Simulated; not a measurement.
**Energy of YAu along an even scaling of the cell**

System: YAu (Pm-3m, 2 atoms in the cell).
Method: DFT LDA, scalar-relativistic, plane waves, PAW, no spin polarisation.

The 5 runs differ only in the geometry, by an even scaling of the cell at fixed fractional positions. The structure derives from an entry of the Crystallography Open Database.

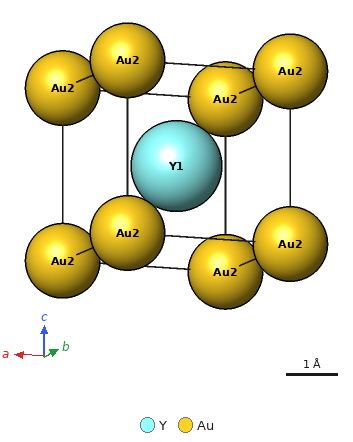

Figure 1. The structure of run 3 (spheres-only view of the cell of the calculation, seen at an oblique angle; atoms are numbered from 1 in the order of the input). An atom can appear more than once, as a periodic image.

### Input of run 3
```yaml
crystal:
  lattice:
    - [3.4932049945, 0.0, 0.0]
    - [0.0, 3.4932049945, 0.0]
    - [0.0, 0.0, 3.4932049945]
  atoms:
    - { symbol: "Y", position: [0.5, 0.5, 0.5] }
    - { symbol: Au, position: [0.0, 0.0, 0.0] }
basis:
  ecutwfc: 420
kpoints:
  mp_grid: { grid: [12, 12, 12] }
hamiltonian:
  xc: lda
scf:
  occupations: { method: fermi_dirac, width: 0.15 }
output:
  eigenvalues: true
phonons:
  method: dfpt
  eigenvectors: true
```

Command:
```bash
dft run input.yaml --threads 1 --pin off --max-ram 3072MiB --backend cpu --events-out ev --progress --plain --runs-dir out
```

Run 2 differs from it as follows:
```diff
-    - [3.4932049945, 0.0, 0.0]
-    - [0.0, 3.4932049945, 0.0]
-    - [0.0, 0.0, 3.4932049945]
+    - [3.4911440618, 0.0, 0.0]
+    - [0.0, 3.4911440618, 0.0]
+    - [0.0, 0.0, 3.4911440618]
```

### Results, with one run withheld

| run | volume per atom (Å³) | free energy per atom, from the lowest run given (meV) |
| --- | --- | --- |
| 1 | 20.621 | 19.46 |
| 2 | 21.275 | ? |
| 3 | 21.313 | 2.43 |
| 4 | 21.709 | 0.00 |
| 5 | 22.144 | 2.72 |

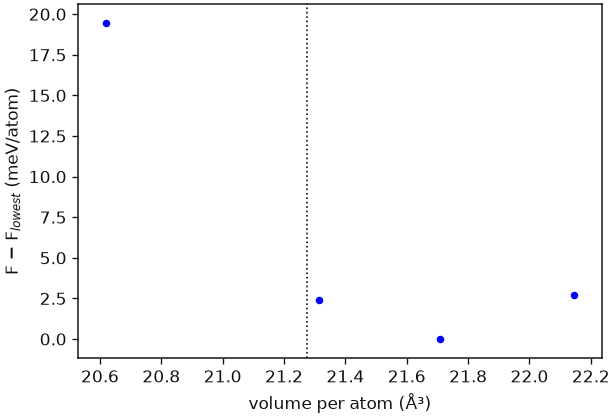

Figure 2. Free energy per atom of the runs given; the dotted line marks run 2.

Estimate the energy of run 2 from the others.

A quadratic polynomial in V^(−2/3) (the Birch–Murnaghan form), fitted to the 4 runs given, misses them by at most 0.01 meV per atom. With x = V^(−2/3) − 0.12960 Å⁻², it reads F = 1.1675 + 2137 x + 9.6709e+05 x² (meV per atom). At run 2 it gives 2.94 meV per atom, and the run itself gives 2.93. The fit has its minimum at 21.711 Å³ per atom, where V d²F/dV² gives 105 GPa: the bulk modulus at this level, since symmetry fixes the shape and the positions.

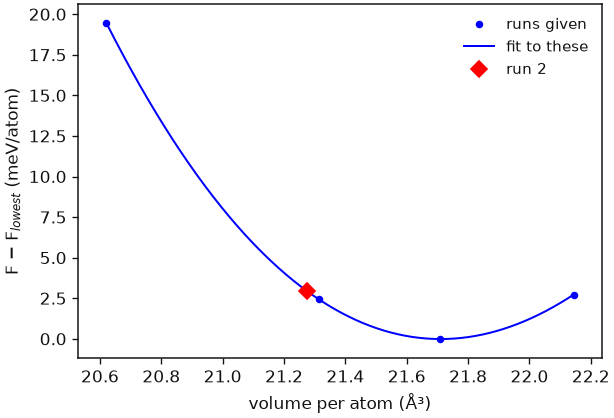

Figure 3. The fit and the withheld run.

### Output, shortened to warnings, some set-up lines, iterations and results (run 2)
```
Basis set: ecut = 420 eV, 847 PW (Γ), exchange–correlation on 48×48×48 points (8 copies of the dense FFT grid, shifted against one another)
Symmetry: 48 space group operations
k-points: 196 of 1728 (irreducible under 8 space group operations, time reversal used)
Initial density: superposition of atomic densities (neutral atoms: chi_scale 0, normalization atom), corrected by the library's trained network
[...]
SCF iter   1: F=—  HF=-16612.347516 eV  |F-HF|=—  |Δ(HF+E_count)|=         —  Δρ=6.27e-3  dr2=9.76e-3  ethr=1.77e-3  ⟨swp⟩=4.4  Hψ=15347  notcnv=0
SCF iter   2: F=—  HF=-16612.346862 eV  |F-HF|=—  |Δ(HF+E_count)|=   6.54e-4  Δρ=3.08e-3  dr2=1.45e-3  ethr=3.25e-5  ⟨swp⟩=2.2  Hψ=6402  notcnv=0
SCF iter   3: F=—  HF=-16612.346461 eV  |F-HF|=—  |Δ(HF+E_count)|=   4.01e-4  Δρ=7.27e-4  dr2=8.82e-5  ethr=4.84e-6  ⟨swp⟩=2.2  Hψ=5632  notcnv=0
SCF iter   4: F=—  HF=-16612.346446 eV  |F-HF|=—  |Δ(HF+E_count)|=   1.50e-5  Δρ=1.18e-4  dr2=4.90e-6  ethr=2.94e-7  ⟨swp⟩=2.3  Hψ=5622  notcnv=0
SCF iter   5: F=—  HF=-16612.346450 eV  |F-HF|=—  |Δ(HF+E_count)|=   4.20e-6  Δρ=2.33e-5  dr2=3.45e-7  ethr=1.63e-8  ⟨swp⟩=2.4  Hψ=6076  notcnv=0
SCF iter   6: F=—  HF=-16612.346449 eV  |F-HF|=—  |Δ(HF+E_count)|=   1.28e-6  Δρ=4.14e-6  dr2=5.67e-9  ethr=1.15e-9  ⟨swp⟩=2.1  Hψ=5106  notcnv=0
SCF iter   7: F=—  HF=-16612.346449 eV  |F-HF|=—  |Δ(HF+E_count)|=  6.40e-10  Δρ=4.77e-7  dr2=7.10e-11  ethr=1.89e-11  ⟨swp⟩=2.2  Hψ=6031  notcnv=0
SCF iter   8: F=-16612.346449 eV  HF=-16612.346449 eV  |F-HF|=7.28e-12  |Δ(HF+E_count)|=  1.46e-11  Δρ=9.93e-8  dr2=4.73e-12  ethr=1.00e-12  ⟨swp⟩=5.3  Hψ=15873  notcnv=0
SCF 1 converged in 8 iterations: F = -16612.346449 eV  dr2 = 4.73e-12
DFPT response loops at Γ: preconditioner auto → Kerker (q_TF=auto, 2.574 Å⁻¹) (partly filled bands, converged f_vac=0.000); β = 1.00, the filter's whole step (`scf.mixing.beta` (0.50) is not read by the response loops under this deck's `scf.mixing.preconditioner`; to damp them name `kerker` or …
SCF converged after 8 iterations
Free energy (F): -16612.346449 eV
Harris-Foulkes:  -16612.346449 eV  (|F-HF|=7.28e-12)
Internal energy: -16612.248555 eV  (E = F + TS)
E sigma→0 (E₀):  -16612.297502 eV
Entropy (-TS):   -0.097894 eV (-48.947 meV/atom)
Fermi energy:    15.920268 eV
--- Per-component energies (eV) ---
  E_band       = -364.936689
  E_kinetic    = 913.868330
  E_local      = -2687.745704  (includes V_loc(G=0)·N_el)
  E_nonlocal   = 131.768863
  E_hartree    = 1088.478981
  E_xc         = -401.222898
  E_vxc        = -477.195293  (∫ρ·V_xc dr)
  E_paw        = -12146.575131  (= ΣΔE_a)
  E_vpaw       = -422.592196  (= ΣTr[D̂ρ^β])
  E_aug_tail   = 0.001273  (compensation charges beyond the density's cutoff)
  E_ewald      = -3511.674573
  E_core_change = 0.852303  (= ΣΔE_core)
  E_smearing   = -0.097894  (= −TS)
  E_closure    = 0.000000  (closes the sum)
  Σ components = -16612.346449   (vs F -16612.346449, Δ=0.00e0)
--- Phonons (Γ-DFPT): 2 representative perturbations + reference, on 196 of 1728 k-points (Σ response iterations 6) ---
  k mesh reduced under 8 symmetry operations, with k and −k counted as one. Each operation leaves every solved perturbation unchanged. A smaller set is not used because it would not reduce the number of displacements times k-points to solve
  ASR residual: 1.045e-3 → 0.000e0 eV/Å²; symmetrization residual: 2.949e-6 eV/Å²
  ASR residual per site (eV/Å²): 1.05e-3 3.98e-4
  Γ frequencies (cm⁻¹): 0.00 0.00 0.00 117.06 117.06 117.06
  non-analytic LO–TO correction: not included (Born effective charges unavailable; polar crystals: no LO–TO splitting at Γ)
```

Notes: Results are sensitive to the k-point mesh. Spin–orbit coupling is left out, which matters for Au.

Run times: 5 timed runs behind this (LDA phonon) took 39 to 42 s of wall time each (median 40 s), on one thread of Arm Neoverse V1. The hosts were shared with other jobs. The program was a development build.
